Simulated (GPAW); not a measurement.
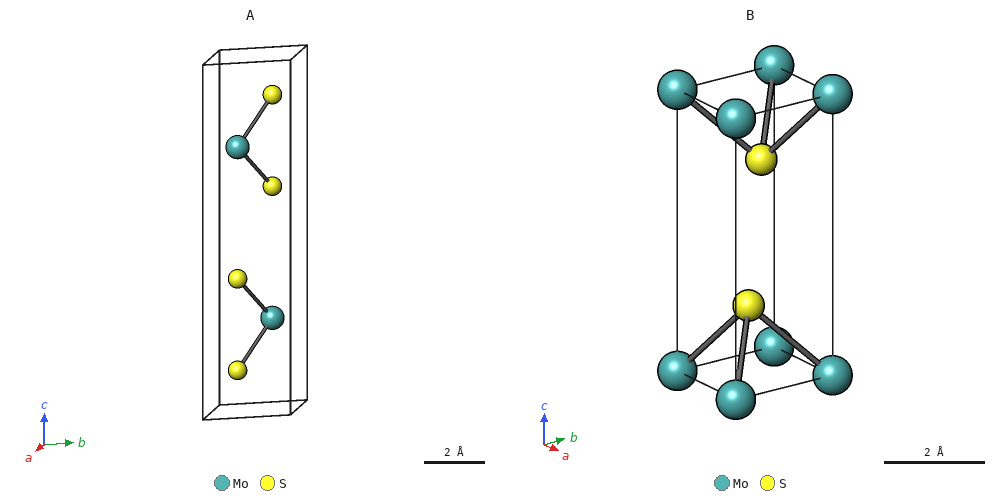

Two structures of MoS₂, each relaxed (cell and atoms) at zero pressure; conventional cells in solid outline, small ones repeated, each panel with its own scale. Alike in all runs: GPAW 26.7.0; functional LDA; potentials the program's PAW data sets (release 1.2.1) made for this functional; cutoff 600 eV; occupations fermi-dirac, width 0.05 eV; no spin polarisation; no spin-orbit coupling.

### Give the type and space group of each panel.

A: 2H molybdenite (MoS₂) type, P6₃/mmc; B: cadmium iodide (CdI₂, 1T) type, P-3m1.

### Rank them by energy, lowest first.

A, then B (+271 meV/atom), static energies at zero smearing.

### Could pressure favour another of these structures?

B is denser (16.4 against 16.9 Å³/atom), so pressure favours it. Setting PΔV equal to ΔE at fixed volumes gives a first estimate of 83 GPa for the crossing; compression of both forms, other phases and heat would move it.

### Collect the results in a table.

| panel | space group | E − E(lowest) (meV/atom) | volume (Å³/atom) |
| --- | --- | --- | --- |
| A | P6₃/mmc | 0 | 16.9 |
| B | P-3m1 | 271 | 16.4 |

The starts are database entries or structure types tried for this composition, and the most stable form need not be among them.

Caveat: the grids may change between steps.

Time and hardware: of two timed runs behind this (LDA cell relaxation; inputs of 3 to 6 atoms), the shorter took 2.6 min of wall time and the longer 11 min, on one thread of AMD EPYC 9R45 (Zen 5) or Arm Neoverse V1. The hosts were shared, so the times are rough.
